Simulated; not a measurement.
# Geometry relaxation, with input and output: Ta6MoN8 (part 2 of 2)

Continued. System: Ta6MoN8 (defect cell, 15 atoms in the cell). Method: DFT PBE, scalar-relativistic, plane waves, PAW, no spin polarisation; cutoff 420 eV, 4×5×5 k-mesh, Gaussian smearing of 0.1 eV. The structure derives from an entry of the Crystallography Open Database. It belongs to a series of runs on one base structure; here: Mo on a Ta site beside a Ta vacancy, charge +0, atoms relaxed.

Geometry of the input (Å; fractional positions):
```
0.0000  0.0000  -5.7955
5.9004  0.0000  0.0000
-2.9502  -5.1099  0.0000
Mo 0.2500  0.8333  0.1667
Ta 0.2500  0.3333  0.1667
Ta 0.7500  0.3333  0.1667
Ta 0.2500  0.8333  0.6667
Ta 0.7500  0.8333  0.6667
Ta 0.2500  0.3333  0.6667
Ta 0.7500  0.3333  0.6667
N  0.5000  0.5000  0.0000
N  0.0000  0.5000  0.0000
N  0.5000  0.0000  0.0000
N  0.0000  0.0000  0.0000
N  0.5000  0.5000  0.5000
N  0.0000  0.5000  0.5000
N  0.5000  -0.0000  0.5000
N  0.0000  -0.0000  0.5000
```

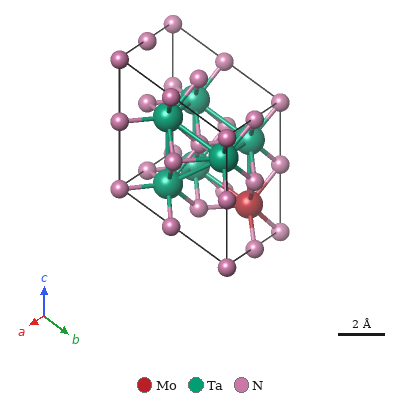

Figure 1. The geometry at step 3 of the log (ball-and-stick view of the cell of the calculation, seen slightly off an axis).

### What the program printed, continued
```
SCF iter   1: F=—  HF=-67634.797150 eV  |F-HF|=—  |Δ(HF+E_count)|=         —  Δρ=5.57e-4  dr2=1.10e-3  ethr=5.17e-6  ⟨swp⟩=2.1  Hψ=1407  notcnv=0
preconditioner: auto → LDOS  [metal: Δε(μ)=0.026 eV  Ē_g=9.021 eV  σ=0.100 eV  W_gap=0.14  n_scr=58 (ndim 8)  ℏωp=24.5 eV  f_vac=0.016  D(μ)=10.54/eV (n_scr^D=108)  β→1.0]
SCF iter   2: F=—  HF=-67634.796947 eV  |F-HF|=—  |Δ(HF+E_count)|=   2.02e-4  Δρ=4.47e-4  dr2=5.95e-4  ethr=8.31e-7  ⟨swp⟩=2.1  Hψ=1483  notcnv=0
SCF iter   3: F=—  HF=-67634.796863 eV  |F-HF|=—  |Δ(HF+E_count)|=   8.40e-5  Δρ=1.04e-4  dr2=1.93e-5  ethr=4.51e-7  ⟨swp⟩=2.0  Hψ=1255  notcnv=0
SCF iter   4: F=—  HF=-67634.796864 eV  |F-HF|=—  |Δ(HF+E_count)|=   1.26e-6  Δρ=4.61e-5  dr2=3.85e-6  ethr=1.46e-8  ⟨swp⟩=2.3  Hψ=1206  notcnv=0
SCF iter   5: F=—  HF=-67634.796866 eV  |F-HF|=—  |Δ(HF+E_count)|=   1.11e-6  Δρ=2.32e-5  dr2=1.14e-6  ethr=2.92e-9  ⟨swp⟩=2.0  Hψ=1215  notcnv=0
SCF iter   6: F=-67634.796866 eV  HF=-67634.796866 eV  |F-HF|=1.10e-7  |Δ(HF+E_count)|=   2.25e-7  Δρ=9.22e-6  dr2=2.25e-7  ethr=5.63e-10  ⟨swp⟩=16.7  Hψ=6623  notcnv=0
SCF 5 converged in 6 iterations: F = -67634.796866 eV  dr2 = 2.25e-7
relax step   5: F+E_penalty+E_count = -67634.79686569 eV  Δ(F+E_penalty+E_count) = -1.242e-3 eV  max|allowed force component| = 9.866e-3 eV/Å  Δτ_max = 0.0072 Å  (6 SCF iters, dr2 threshold 7.43e-7 eV, accepted)
iter 1 solved again at ethr=1.69e-10 eV; its pass at ethr=3.10e-3 eV (dr2=2.23e-7 eV) is discarded
SCF iter   1: F=—  HF=-67634.796809 eV  |F-HF|=—  |Δ(HF+E_count)|=         —  Δρ=9.24e-6  dr2=2.23e-7  ethr=1.69e-10  ⟨swp⟩=1.0  Hψ=1960  notcnv=0
preconditioner: auto → LDOS  [metal: Δε(μ)=0.027 eV  Ē_g=9.022 eV  σ=0.100 eV  W_gap=0.15  n_scr=58 (ndim 8)  ℏωp=24.5 eV  f_vac=0.016  D(μ)=10.57/eV (n_scr^D=108)  β→1.0]
SCF iter   2: F=—  HF=-67634.796866 eV  |F-HF|=—  |Δ(HF+E_count)|=   5.64e-5  Δρ=6.30e-6  dr2=1.30e-7  ethr=1.69e-10  ⟨swp⟩=2.0  Hψ=1100  notcnv=0
SCF iter   3: F=-67634.796866 eV  HF=-67634.796866 eV  |F-HF|=3.79e-8  |Δ(HF+E_count)|=   6.02e-9  Δρ=4.66e-6  dr2=5.44e-8  ethr=7.58e-11  ⟨swp⟩=9.0  Hψ=5172  notcnv=0
SCF 6 converged in 3 iterations: F = -67634.796866 eV  dr2 = 5.44e-8
relax step   6: F+E_penalty+E_count = -67634.79686580 eV  Δ(F+E_penalty+E_count) = -1.018e-7 eV  max|allowed force component| = 9.849e-3 eV/Å  Δτ_max = 0.0000 Å  (3 SCF iters, accepted)
SCF converged after 3 iterations
Free energy (F): -67634.796866 eV
Harris-Foulkes:  -67634.796866 eV  (|F-HF|=3.79e-8)
Internal energy: -67634.744016 eV  (E = F + TS)
E sigma→0 (E₀):  -67634.770441 eV
Entropy (-TS):   -0.052849 eV (-3.523 meV/atom)
Fermi energy:    17.156996 eV
--- Per-component energies (eV) ---
  E_band       = -652.323675
  E_kinetic    = 3673.014406
  E_local      = -6089.975481  (includes V_loc(G=0)·N_el)
  E_nonlocal   = 589.165233
  E_hartree    = 2106.771950
  E_xc         = -1975.192835
  E_vxc        = -2065.010899  (∫ρ·V_xc dr)
  E_paw        = -54597.204576  (= ΣΔE_a)
  E_vpaw       = -973.064653  (= ΣTr[D̂ρ^β])
  E_aug_tail   = 0.001667  (compensation charges beyond the density's cutoff)
  E_ewald      = -11341.324380
  E_smearing   = -0.052849  (= −TS)
  E_closure    = 0.000000  (closes the sum)
  Σ components = -67634.796866   (vs F -67634.796866, Δ=0.00e0)
--- Forces (eV/Å), atoms counted from 1 ---
  atom   1  Mo    -0.00000000     0.00000000     0.00000000
  atom   2  Ta    -0.00000000    -0.00984907     0.00000000
  atom   3  Ta     0.00000000     0.00936689     0.00000000
  atom   4  Ta    -0.00852954     0.00492453     0.00000000
  atom   5  Ta     0.00811197    -0.00468345    -0.00000000
  atom   6  Ta     0.00852954     0.00492453    -0.00000000
  atom   7  Ta    -0.00811197    -0.00468345     0.00000000
  atom   8  N     -0.00256687     0.00148198    -0.00525156
  atom   9  N     -0.00256687     0.00148198     0.00525156
  atom  10  N      0.00256687     0.00148198    -0.00525156
  atom  11  N      0.00256687     0.00148198     0.00525156
  atom  12  N     -0.00000000     0.00000000     0.00391413
  atom  13  N     -0.00000000     0.00000000    -0.00391413
  atom  14  N     -0.00000000    -0.00296396    -0.00525156
  atom  15  N     -0.00000000    -0.00296396     0.00525156
  max |Σ_I F_I| component: 1.24e-16 eV/Å
--- Band table (eV; the first three rows and the last of 10) ---
  k-point 0: bands = ["-51.6204", "-51.5645", "-51.5645", "-51.0662", "-51.0102", "-51.0102", "-44.4189", "-18.6728", "-18.6728", "-18.5981", "-18.5314", "-18.4260", "-18.3752", "-18.3752", "-18.3075", "-18.3075", "-18.1193", "-17.9666", "-17.7401", "-17.7401", "-17.7267", "-17.7267", "-17.5824", "-17.4676", "-17.4676", "-17.4321", "-17.2425", "-17.2425", "0.2626", "1.8486", "2.2610", "2.3722", "2.3722", "2.4423", "2.4423", "2.5430", "8.8309", "9.5383", "9.5383", "10.0216", "10.5657", "10.5657", "10.7015", "11.7756", "11.7756", "11.8620", "11.9171", "12.2162", "12.2162", "12.4485", "13.0197", "13.0197", "13.2439", "13.2439", "13.3575", "14.4324", "14.4324", "14.5215", "14.6345", "14.6345", "14.7375", "14.7375", "14.9557", "15.9189", "17.1054", "17.2485", "17.2485", "18.2887", "18.2887", "19.6965", "19.6965", "19.7352", "20.3129", "20.3352", "20.4542", "20.4542", "20.7840", "20.8517", "20.8517", "21.2185", "21.2185"]
  k-point 1: bands = ["-51.6163", "-51.5686", "-51.5645", "-51.0620", "-51.0145", "-51.0102", "-44.4190", "-18.6518", "-18.6277", "-18.5416", "-18.5166", "-18.4269", "-18.3650", "-18.3397", "-18.3215", "-18.3076", "-18.0623", "-17.9935", "-17.8081", "-17.7701", "-17.7450", "-17.7173", "-17.5743", "-17.4768", "-17.4677", "-17.4600", "-17.3235", "-17.2575", "0.4324", "1.8867", "2.0781", "2.3636", "2.3941", "2.4294", "2.4446", "2.5339", "9.0603", "9.6830", "9.7693", "10.1297", "10.6503", "10.6632", "10.7987", "11.1822", "11.3114", "11.9987", "12.2347", "12.4928", "12.5888", "12.6664", "12.8175", "13.0780", "13.1718", "13.2712", "13.4708", "13.9529", "13.9690", "14.2855", "14.3435", "14.5774", "14.7617", "15.1446", "15.3429", "15.9152", "16.5877", "17.1302", "17.2345", "17.9804", "18.3475", "19.3756", "19.6643", "19.9724", "20.0885", "20.3619", "20.3619", "20.4796", "20.6108", "20.7539", "20.8485", "21.0077", "21.1458"]
  k-point 2: bands = ["-51.6076", "-51.5774", "-51.5645", "-51.0525", "-51.0239", "-51.0102", "-44.4191", "-18.6162", "-18.5410", "-18.4849", "-18.4577", "-18.4309", "-18.3490", "-18.3079", "-18.2879", "-18.2575", "-18.0648", "-17.9879", "-17.9709", "-17.7795", "-17.7617", "-17.6773", "-17.5568", "-17.5214", "-17.5118", "-17.4962", "-17.4677", "-17.2802", "0.8552", "1.6128", "1.9573", "2.3408", "2.4281", "2.4501", "2.4525", "2.4981", "9.5784", "9.9588", "10.1395", "10.3650", "10.4775", "10.6782", "10.9464", "11.1742", "11.2836", "11.8258", "12.3941", "12.4886", "12.5551", "12.7594", "13.0301", "13.0392", "13.1533", "13.2018", "13.3271", "13.7268", "13.8289", "14.0348", "14.1912", "14.3965", "14.6454", "15.1362", "15.7061", "16.0031", "16.1671", "17.1141", "17.1668", "17.7516", "18.2883", "18.8200", "19.2680", "19.4768", "19.5665", "19.9217", "19.9312", "20.1010", "20.3053", "20.6629", "20.8263", "20.9201", "21.0477"]
  k-point 9: bands = ["-51.6030", "-51.5807", "-51.5639", "-51.0486", "-51.0292", "-51.0109", "-44.4191", "-18.5847", "-18.5339", "-18.4715", "-18.3890", "-18.2766", "-18.2709", "-18.2547", "-18.2204", "-18.1667", "-18.0750", "-18.0127", "-17.9154", "-17.7927", "-17.7845", "-17.7428", "-17.7210", "-17.6722", "-17.6232", "-17.5364", "-17.5131", "-17.3242", "1.4388", "1.7015", "1.8443", "2.1247", "2.1817", "2.3550", "2.4714", "2.5839", "10.2197", "10.5341", "10.6839", "10.7595", "11.0149", "11.1333", "11.1626", "11.3519", "11.5005", "11.7278", "11.8580", "11.9369", "11.9498", "12.2520", "12.3781", "12.4953", "12.7330", "12.8790", "13.1285", "13.5121", "13.5544", "13.6925", "13.8305", "14.4316", "15.3270", "15.4505", "15.7012", "15.9670", "16.7084", "17.2731", "17.4113", "17.7024", "18.3502", "18.6329", "18.9849", "19.2289", "19.6367", "19.6967", "19.9841", "20.1612", "20.3730", "20.3759", "20.6818", "20.9114", "21.0408"]
--- Relaxed structure (6 steps of the walk, 6 accepted, 0 SCFs on fresh bases) ---
  F+E_penalty+E_count = -67634.79686580 eV   max|allowed force component| = 9.849e-3 eV/Å
  atoms:
    - { symbol: Mo, position: [0.25, 0.8333333333333334, 0.1666666666666667] }
    - { symbol: Ta, position: [0.25, 0.3295696959460081, 0.15913939189201617] }
    - { symbol: Ta, position: [0.7500000000000001, 0.32840145724361863, 0.15680291448723724] }
    - { symbol: Ta, position: [0.25, 0.8408606081079839, 0.6704303040539921] }
    - { symbol: Ta, position: [0.7500000000000001, 0.8431970855127628, 0.6715985427563813] }
    - { symbol: Ta, position: [0.25, 0.3295696959460081, 0.6704303040539918] }
    - { symbol: Ta, position: [0.7500000000000001, 0.32840145724361874, 0.6715985427563814] }
    - { symbol: N, position: [0.4903446153214576, 0.48679781452481385, -0.0066010927375930615] }
    - { symbol: N, position: [0.009655384678542418, 0.48679781452481385, -0.006601092737593063] }
    - { symbol: N, position: [0.4903446153214576, 0.006601092737593087, -0.0066010927375930615] }
    - { symbol: N, position: [0.009655384678542418, 0.006601092737593083, -0.0066010927375930615] }
    - { symbol: N, position: [0.5078038117625567, 0.5000000000000001, 0.5] }
    - { symbol: N, position: [-0.007803811762556709, 0.5000000000000001, 0.5] }
    - { symbol: N, position: [0.4903446153214576, 0.006601092737593073, 0.5132021854751861] }
    - { symbol: N, position: [0.009655384678542418, 0.006601092737593073, 0.5132021854751861] }
```

### Trajectory as extended XYZ (Å, eV, eV/Å), 6 frames, from step=1 to step=6
```
15
Lattice="0.0000 0.0000 -5.7955 5.9004 0.0000 0.0000 -2.9502 -5.1099 0.0000" Properties=species:S:1:pos:R:3:forces:R:3 step=1 energy=-67634.18144
Mo    4.4253   -0.8516   -1.4489    0.0000   0.0000   0.0000
Ta    1.4751   -0.8516   -1.4489    0.0000   2.0327   0.0000
Ta    1.4751   -0.8516   -4.3467    0.0000   1.5154   0.0000
Ta    2.9502   -3.4066   -1.4489    1.7604  -1.0164   0.0000
Ta    2.9502   -3.4066   -4.3467    1.3123  -0.7577   0.0000
Ta    0.0000   -3.4066   -1.4489   -1.7604  -1.0164   0.0000
Ta    0.0000   -3.4066   -4.3467   -1.3123  -0.7577   0.0000
N     2.9502    0.0000   -2.8978   -0.8083   0.4667   0.9195
N     2.9502    0.0000    0.0000   -0.8083   0.4667  -0.9195
N     0.0000    0.0000   -2.8978    0.8083   0.4667   0.9195
N     0.0000    0.0000    0.0000    0.8083   0.4667  -0.9195
N     1.4751   -2.5549   -2.8978    0.0000   0.0000  -0.6504
N     1.4751   -2.5549    0.0000    0.0000   0.0000   0.6504
N    -1.4751   -2.5549   -2.8978    0.0000  -0.9334   0.9195
N    -1.4751   -2.5549    0.0000    0.0000  -0.9334  -0.9195
15
Lattice="0.0000 0.0000 -5.7955 5.9004 0.0000 0.0000 -2.9502 -5.1099 0.0000" Properties=species:S:1:pos:R:3:forces:R:3 step=2 energy=-67634.58384
Mo    4.4253   -0.8516   -1.4489    0.0000   0.0000   0.0000
Ta    1.4751   -0.8043   -1.4489    0.0000  -0.8497   0.0000
Ta    1.4751   -0.7383   -4.3467    0.0000  -1.8526   0.0000
Ta    2.9912   -3.4303   -1.4489   -0.7359   0.4249   0.0000
Ta    3.0484   -3.4633   -4.3467   -1.6044   0.9263   0.0000
Ta   -0.0410   -3.4303   -1.4489    0.7359   0.4249   0.0000
Ta   -0.0982   -3.4633   -4.3467    1.6044   0.9263   0.0000
N     2.8787    0.0413   -2.8209    0.2084  -0.1203  -0.2664
N     2.8787    0.0413   -0.0768    0.2084  -0.1203   0.2664
N     0.0715    0.0413   -2.8209   -0.2084  -0.1203  -0.2664
N     0.0715    0.0413   -0.0768   -0.2084  -0.1203   0.2664
N     1.4751   -2.5549   -2.9575    0.0000   0.0000   0.2666
N     1.4751   -2.5549    0.0598    0.0000   0.0000  -0.2666
N    -1.4751   -2.6374   -2.8209    0.0000   0.2406  -0.2664
N    -1.4751   -2.6374   -0.0768    0.0000   0.2406   0.2664
15
Lattice="0.0000 0.0000 -5.7955 5.9004 0.0000 0.0000 -2.9502 -5.1099 0.0000" Properties=species:S:1:pos:R:3:forces:R:3 step=3 energy=-67634.79088
Mo    4.4253   -0.8516   -1.4489    0.0000   0.0000   0.0000
Ta    1.4751   -0.8134   -1.4489    0.0000  -0.0303   0.0000
Ta    1.4751   -0.7962   -4.3467    0.0000  -0.1311   0.0000
Ta    2.9833   -3.4257   -1.4489   -0.0262   0.0151   0.0000
Ta    2.9982   -3.4343   -4.3467   -0.1136   0.0656   0.0000
Ta   -0.0331   -3.4257   -1.4489    0.0262   0.0151   0.0000
Ta   -0.0480   -3.4343   -4.3467    0.1136   0.0656   0.0000
N     2.8891    0.0353   -2.8404    0.0367  -0.0212  -0.0258
N     2.8891    0.0353   -0.0574    0.0367  -0.0212   0.0258
N     0.0611    0.0353   -2.8404   -0.0367  -0.0212  -0.0258
N     0.0611    0.0353   -0.0574   -0.0367  -0.0212   0.0258
N     1.4751   -2.5549   -2.9256    0.0000   0.0000  -0.2641
N     1.4751   -2.5549    0.0278    0.0000   0.0000   0.2641
N    -1.4751   -2.6254   -2.8404    0.0000   0.0424  -0.0258
N    -1.4751   -2.6254   -0.0574    0.0000   0.0424   0.0258
15
Lattice="0.0000 0.0000 -5.7955 5.9004 0.0000 0.0000 -2.9502 -5.1099 0.0000" Properties=species:S:1:pos:R:3:forces:R:3 step=4 energy=-67634.79562
Mo    4.4253   -0.8516   -1.4489    0.0000   0.0000   0.0000
Ta    1.4751   -0.8159   -1.4489    0.0000   0.0936   0.0000
Ta    1.4751   -0.7988   -4.3467    0.0000  -0.0507   0.0000
Ta    2.9811   -3.4244   -1.4489    0.0811  -0.0468   0.0000
Ta    2.9960   -3.4330   -4.3467   -0.0439   0.0254   0.0000
Ta   -0.0309   -3.4244   -1.4489   -0.0811  -0.0468   0.0000
Ta   -0.0458   -3.4330   -4.3467    0.0439   0.0254   0.0000
N     2.8914    0.0339   -2.8419    0.0020  -0.0011   0.0071
N     2.8914    0.0339   -0.0559    0.0020  -0.0011  -0.0071
N     0.0588    0.0339   -2.8419   -0.0020  -0.0011   0.0071
N     0.0588    0.0339   -0.0559   -0.0020  -0.0011  -0.0071
N     1.4751   -2.5549   -2.9358    0.0000   0.0000  -0.1091
N     1.4751   -2.5549    0.0381    0.0000   0.0000   0.1091
N    -1.4751   -2.6228   -2.8419    0.0000   0.0023   0.0071
N    -1.4751   -2.6228   -0.0559    0.0000   0.0023  -0.0071
15
Lattice="0.0000 0.0000 -5.7955 5.9004 0.0000 0.0000 -2.9502 -5.1099 0.0000" Properties=species:S:1:pos:R:3:forces:R:3 step=5 energy=-67634.79687
Mo    4.4253   -0.8516   -1.4489    0.0000   0.0000   0.0000
Ta    1.4751   -0.8132   -1.4489    0.0000  -0.0099   0.0000
Ta    1.4751   -0.8012   -4.3467    0.0000   0.0093   0.0000
Ta    2.9835   -3.4258   -1.4489   -0.0085   0.0049   0.0000
Ta    2.9938   -3.4318   -4.3467    0.0081  -0.0046   0.0000
Ta   -0.0333   -3.4258   -1.4489    0.0085   0.0049   0.0000
Ta   -0.0437   -3.4318   -4.3467   -0.0081  -0.0046   0.0000
N     2.8918    0.0337   -2.8418   -0.0026   0.0015  -0.0052
N     2.8918    0.0337   -0.0560   -0.0026   0.0015   0.0052
N     0.0584    0.0337   -2.8418    0.0026   0.0015  -0.0052
N     0.0584    0.0337   -0.0560    0.0026   0.0015   0.0052
N     1.4751   -2.5549   -2.9430    0.0000   0.0000   0.0039
N     1.4751   -2.5549    0.0452    0.0000   0.0000  -0.0039
N    -1.4751   -2.6224   -2.8418    0.0000  -0.0030  -0.0052
N    -1.4751   -2.6224   -0.0560    0.0000  -0.0030   0.0052
15
Lattice="0.0000 0.0000 -5.7955 5.9004 0.0000 0.0000 -2.9502 -5.1099 0.0000" Properties=species:S:1:pos:R:3:forces:R:3 step=6 energy=-67634.79687
Mo    4.4253   -0.8516   -1.4489    0.0000   0.0000   0.0000
Ta    1.4751   -0.8132   -1.4489    0.0000  -0.0098   0.0000
Ta    1.4751   -0.8012   -4.3467    0.0000   0.0094   0.0000
Ta    2.9835   -3.4258   -1.4489   -0.0085   0.0049   0.0000
Ta    2.9938   -3.4318   -4.3467    0.0081  -0.0047   0.0000
Ta   -0.0333   -3.4258   -1.4489    0.0085   0.0049   0.0000
Ta   -0.0437   -3.4318   -4.3467   -0.0081  -0.0047   0.0000
N     2.8918    0.0337   -2.8418   -0.0026   0.0015  -0.0053
N     2.8918    0.0337   -0.0560   -0.0026   0.0015   0.0053
N     0.0584    0.0337   -2.8418    0.0026   0.0015  -0.0053
N     0.0584    0.0337   -0.0560    0.0026   0.0015   0.0053
N     1.4751   -2.5549   -2.9430    0.0000   0.0000   0.0039
N     1.4751   -2.5549    0.0452    0.0000   0.0000  -0.0039
N    -1.4751   -2.6224   -2.8418    0.0000  -0.0030  -0.0053
N    -1.4751   -2.6224   -0.0560    0.0000  -0.0030   0.0053
```

### Summary

```tsv
quantity	value
outcome	converged
electrons treated	132
free energy	−67634.7969 eV
Fermi energy	17.157 eV
gap on the k-point mesh	none (metallic)
final volume	174.74 Å³
largest force (length of the vector) at the end	0.010 eV/Å
hardware	4 threads of Arm Neoverse V2, 24 GiB of memory available, shared host
wall time	33 s (CPU time 2.2 min)
peak memory	0.63 GiB
```

Spin–orbit coupling is left out, which matters for Ta.
